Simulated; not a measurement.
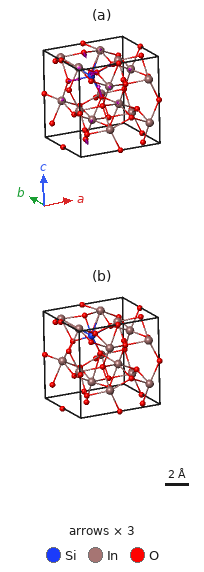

The structure of a defect cell of composition In$_{15}$SiO$_{24}$ before (top) and after (bottom) a relaxation, at one scale. The purple arrows give the displacements, magnified 3 times.

Style: ball-and-stick. Shown: the cell of the calculation (origin shifted), slightly off an axis.

Level of theory: DFT PBEsol, scalar-relativistic, plane waves, PAW. Settings: plane-wave cutoff 420 eV; k-point mesh 2 × 2 × 2; occupations gaussian; smearing width 0.02 eV; mesh shifted by (0.5, 0.5, 0.5); collinear spin; atoms relaxed in a fixed cell; force threshold 0.03 eV/Å; at most 40 steps.

What changed between the two?

Answer. Over 7 accepted moves (8 points after the start) the energy falls by 2.945 eV per cell of the calculation. Largest force component: 2.1 eV/Å at the start, 0.0092 eV/Å at the end. 1 step only repeated the SCF at the same geometry. The largest moves, 0.42 Å, are those of O atoms. Largest moves by element: O 0.42 Å, Si 0.17 Å, In 0.12 Å. The cell doesn't change. Near-neighbour distances that change, for instance: In–O 2.258 → 2.719 Å, O–Si 2.131 → 1.791 Å, O–Si 2.258 → 1.953 Å, In–O 2.258 → 2.366 Å. Bond angles that change, for instance: O–In–O 84.1° → 70.6°, Si–O–In 116.2° → 128.3°, In–O–In 131.4° → 119.6°. The program noted that the starting moments weren't kept. Cost: 4 min on 8 threads of Arm Neoverse V1, on a shared host, peak memory 2.3 GiB.

Limits of the set-up: the k-point mesh may be coarse for a cell with partly filled bands; the periodic images lie only 8.0 Å apart, so the values are limited by the cell's size.
